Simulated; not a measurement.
BaSr3Ti4O12. A set of calculations on one system.

Space group P4/mmm. Effective Hubbard U: 4.0 eV on Ti d. The cell comes from a database of computed structures, not from a measurement.

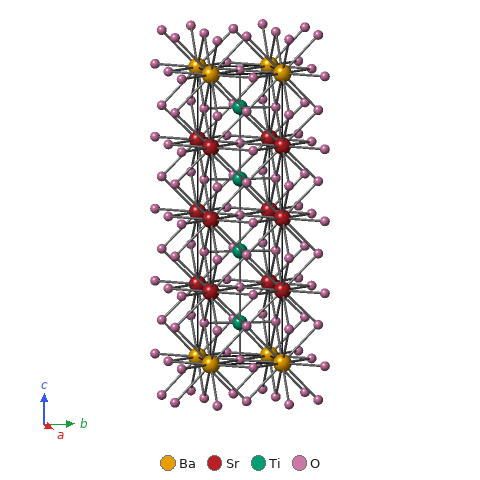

The conventional cell.

```xyz
20
Lattice="3.9684 0.0000 0.0000 0.0000 3.9684 0.0000 0.0000 0.0000 15.8764" Properties=species:S:1:pos:R:3 pbc="T T T"
Ba    0.0000    0.0000    0.0000
Sr    0.0000    0.0000    3.9837
Sr    0.0000    0.0000    7.9382
Sr    0.0000    0.0000   11.8927
Ti    1.9842    1.9842    2.0349
Ti    1.9842    1.9842    5.9606
Ti    1.9842    1.9842    9.9158
Ti    1.9842    1.9842   13.8414
O     0.0000    1.9842    2.0598
O     0.0000    1.9842    5.9567
O     0.0000    1.9842    9.9197
O     0.0000    1.9842   13.8166
O     1.9842    1.9842    0.0000
O     1.9842    1.9842    3.9918
O     1.9842    1.9842    7.9382
O     1.9842    1.9842   11.8846
O     1.9842    0.0000    2.0598
O     1.9842    0.0000    5.9567
O     1.9842    0.0000    9.9197
O     1.9842    0.0000   13.8166
```

These are results of DFT PBE+U, scalar-relativistic, plane waves, PAW, not measurements.

Core electrons are frozen (PAW), so the maps are meaningful between the atoms, not at the nuclei.

## 1. Bonding charge

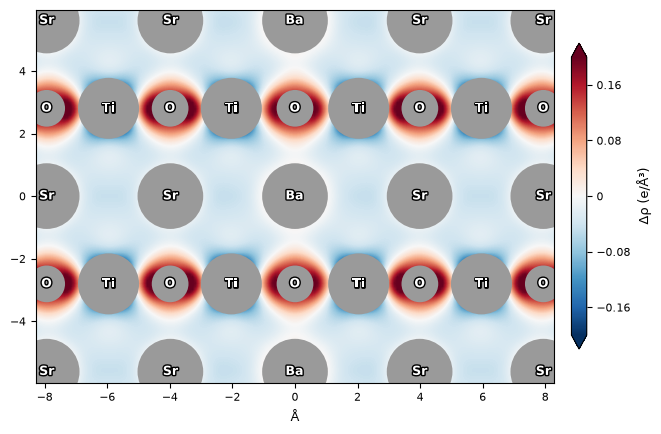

Density of the crystal less the sum of free-atom densities: a map on the (110) plane of the conventional cell, with grey discs over the atomic cores. Cores are masked to 1.0 Å (Ba), 1.0 Å (Sr), 1.0 Å (Ti) and 0.6 Å (O).

Q: What does the deformation density say about the bonding?

A: O–Ti (1.96 Å): Δρ is +0.11 e/Å³ at the midpoint (inside or at the edge of a masked core, so read it with care).
- O–Sr (2.76 Å): Δρ is −0.013 e/Å³ at the midpoint, so little or no bond charge builds up halfway.
- Ba–O (2.81 Å): Δρ is about zero at the midpoint, so little or no bond charge builds up halfway.
- Sr–Ti (3.42 Å): Δρ is −0.04 e/Å³ at the midpoint.
- Over the whole cell, outside the masked cores, the largest gain lies at the edge of the masked core of O, and the largest loss lies at the edge of the masked core of Ti.
- In all about 0.28 e an atom is rearranged against the free atoms.
- Bader charges: Ba +1.52, Sr +1.60, Ti +2.36 and O −1.31 e.

## 2. States by energy

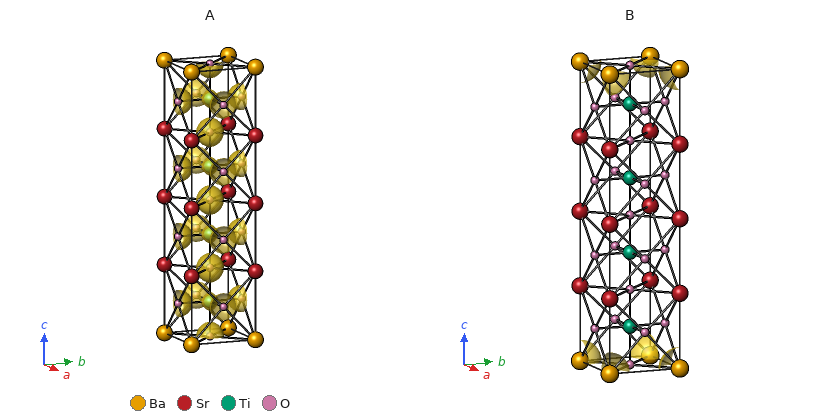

BaSr3Ti4O12: densities of the states in two energy windows, as isosurfaces (each at a level of its own) in the conventional cell.

Q: The windows, about the valence-band maximum, are −10.6 to −9.8 eV and −4.8 to 0.0 eV. Which panel shows which?

A: Panel A: −4.8 to 0.0 eV, the whole upper valence band, mainly O 2p (85 %) and Ti 3d (10 %).
Panel B: −10.6 to −9.8 eV, a separate group of bands, mainly Ba 5p (90 %).
The characters are Löwdin shares on a minimal set of atomic orbitals.

## 3. Change of volume

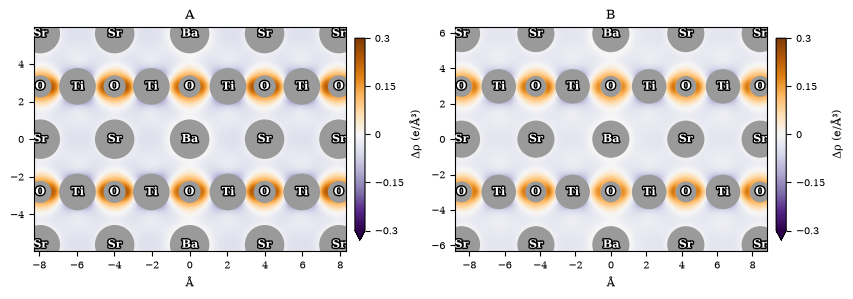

BaSr3Ti4O12: deformation density on the (110) plane of the conventional cell at two volumes, with the same fractional coordinates and one colour scale. Grey discs cover the cores.

Q: How do the two volumes compare, and how does the bonding charge respond?

A: B is the larger cell: B has 120 % of the volume of A.
From A to B, O–Sr goes from 2.76 to 2.94 Å, and Δρ at its midpoint from −0.013 to −0.014 e/Å³.
From A to B, Ba–O goes from 2.81 to 2.98 Å, and Δρ at its midpoint stays at about zero.
The pressure is 0 GPa in A and −20 GPa in B.
Bader charges in A: Ba +1.52, Sr +1.60, Ti +2.36 and O −1.31 e; in B: Ba +1.56, Sr +1.64, Ti +2.34 and O −1.32 e.
The rearranged charge is 0.28 e an atom in A and 0.29 e in B.
The scaled cell isn't relaxed: forces reach 0.4 eV/Å.

## 4. Moving an atom

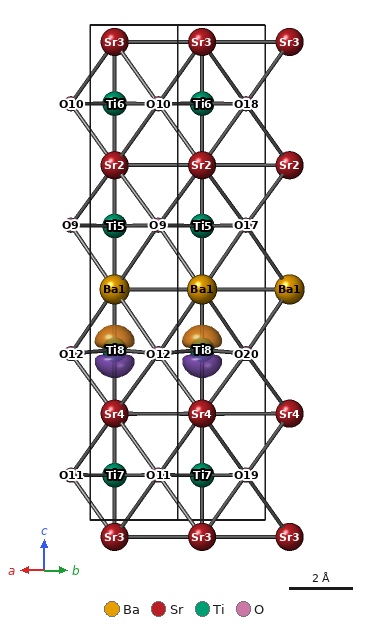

BaSr3Ti4O12: one atom of the 20-atom cell (and its periodic copies) was moved a little. Density after less density before, orange at +0.5 and purple at −0.5 e/Å³, seen along [110]; cell a = 3.97 Å, b = 3.97 Å, c = 15.88 Å, α = 90.00°, β = 90.00°, γ = 90.00°. The lobes lie largely inside the PAW sphere, where the density is a smoothed one.

Q: Find the displaced atom and its direction.

A: Ti8 moved towards the orange lobe, upwards in the picture. In the run the shift was 0.10 Å along [0 0 1] in the axes of the cell drawn.

Q: What restoring force does the calculation give for this move?

A: The force on it changes by 2.21 eV/Å along the move, against it: a stiffness of about 22 eV/Å² for this sublattice shift.

## 5. Holes and electrons

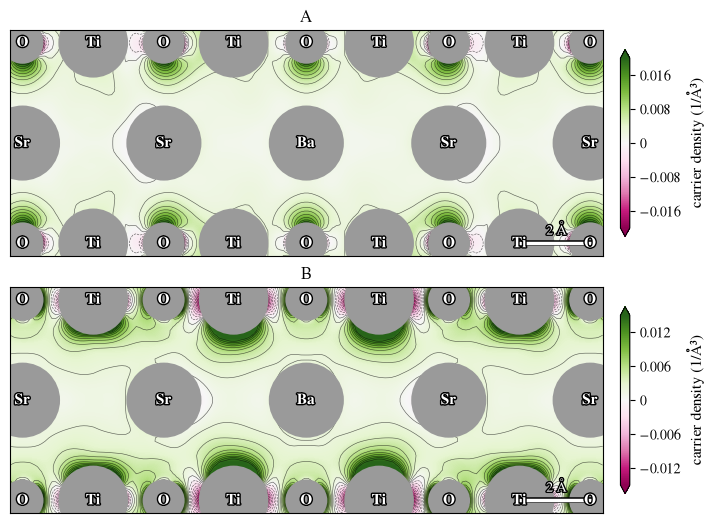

BaSr3Ti4O12, doped once with holes and once with electrons (0.25 e in the calculation's cell of 20 atoms, uniform background, atoms fixed). Each panel shows the carrier's density (positive where it sits) on the (110) plane of the conventional cell; grey discs cover the cores. Cores are masked to 1.0 Å (Ba), 1.0 Å (Sr), 1.0 Å (Ti) and 0.6 Å (O).

Q: Tell the hole from the electron.

A: A is the hole: outside the cores it is densest at the edge of the masked core of O; it divides as O about 75 %, Sr about 10 %, Ti about 10 % and Ba little. B is the electron: outside the cores it is densest at the edge of the masked core of Ti; it divides as O about 55 %, Ti about 30 %, Sr about 10 % and Ba little. Shares are sums over atomic cells sized by the Bader volumes, which fill 10 % (Ba), 20 % (Sr), 10 % (Ti) and 60 % (O) of the cell, so only an excess over these marks a preference; they are shares of the net change, screening included, and the band-edge orbitals themselves can be more concentrated.

## 6. Putting it together

The hole favours O (75 % of it on 60 % of the volume), in line with the top of the valence band, which is mainly O 2p. The electron favours Ti (30 % of it on 10 % of the volume), in line with the bottom of the conduction band, which is mainly Ti 3d. A carrier enters the states at the band edge, and screening then spreads part of it over the cell. The two pressures give a mean stiffness −ΔP/Δln V of about 111 GPa over this range, with the atoms held at their fractional positions.

Run times: 35 s (base cell), 7.2 s (state densities), 40 s (scaled cell), 39 s (moved atom), 37 s (hole) and 36 s (electron), on 4 threads of Intel(R) Xeon(R) 6975P-C (Granite Rapids), on a shared host.
